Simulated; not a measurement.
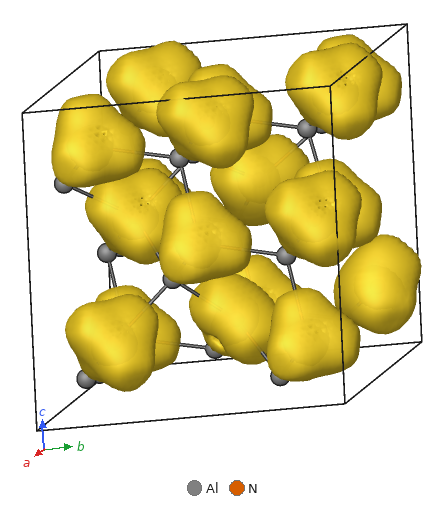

Figure. Al17N18 (cell charge −1, with a compensating background) (cell with a defect). Isosurface of the ELF at 0.75 (yellow), seen slightly off an axis. Only the valence region is drawn (cores and ρ < 0.01 e/Å³ removed). Sticks mark near contacts.

Spin-polarised.

Method: DFT PBEsol, scalar-relativistic, plane waves, PAW.

In a PAW calculation such maps are meaningful between the atoms, not at the nuclei.

```
Al N
1.0
    -4.67067    2.69661    4.98365
     0.00000   -5.39323    4.98365
     4.67067    2.69661    4.98365
Al N
17 18
Direct
  0.72062 0.38958 0.39051
  0.05632 0.72356 0.72087
  0.05628 0.05393 0.39046
  0.39028 0.38953 0.72091
  0.72068 0.72356 0.05650
  0.71906 0.05231 0.71922
  0.05486 0.38811 0.05508
  0.39040 0.05390 0.05655
  0.77657 0.77538 0.44235
  0.11215 0.44540 0.44436
  0.44211 0.77536 0.77682
  0.44208 0.10987 0.44234
  0.77761 0.44442 0.77780
  0.11218 0.77737 0.11241
  0.11116 0.11086 0.77781
  0.44412 0.44547 0.11241
  0.77760 0.11090 0.11136
  0.52969 0.86299 0.52995
  0.84899 0.51479 0.51615
  0.18150 0.84921 0.84924
  0.18148 0.18226 0.51617
  0.51597 0.51476 0.84924
  0.84902 0.84924 0.18176
  0.84830 0.18156 0.84851
  0.18196 0.51524 0.18221
  0.51598 0.18231 0.18176
  0.59038 0.55678 0.22365
  0.90443 0.23774 0.23886
  0.22340 0.55661 0.59069
  0.22349 0.92367 0.22365
  0.57095 0.23902 0.57118
  0.90446 0.57189 0.90467
  0.90579 0.90422 0.57115
  0.23865 0.23766 0.90474
  0.57102 0.90423 0.90594
```

### Where are the electrons localised?

At this value the surface marks out 18 regions on N in which the atom's valence shell and bonds are merged, counted in one cell of 35 atoms. Regions shared between cells count once.

Values along some short contacts:
Al–N (1.83 Å): the ELF peaks at about 0.90 between the atoms: a shared but strongly polarised pair. Al–N (1.88 Å): the ELF peaks at about 0.90 between the atoms (a shared but strongly polarised pair).

Time and hardware: the PBEsol relaxation behind this (35 atoms in its input) took 18 s (wall time) on 8 threads of Intel Xeon Platinum 8581C (Emerald Rapids), with a peak memory of 1.7 GiB. The command was `dft run input.yaml --threads 8 --pin off --max-ram 16384MiB --backend cpu --events-out ev --progress --plain --runs-dir out`. The host was shared, so the time is rough. The program was a development build.
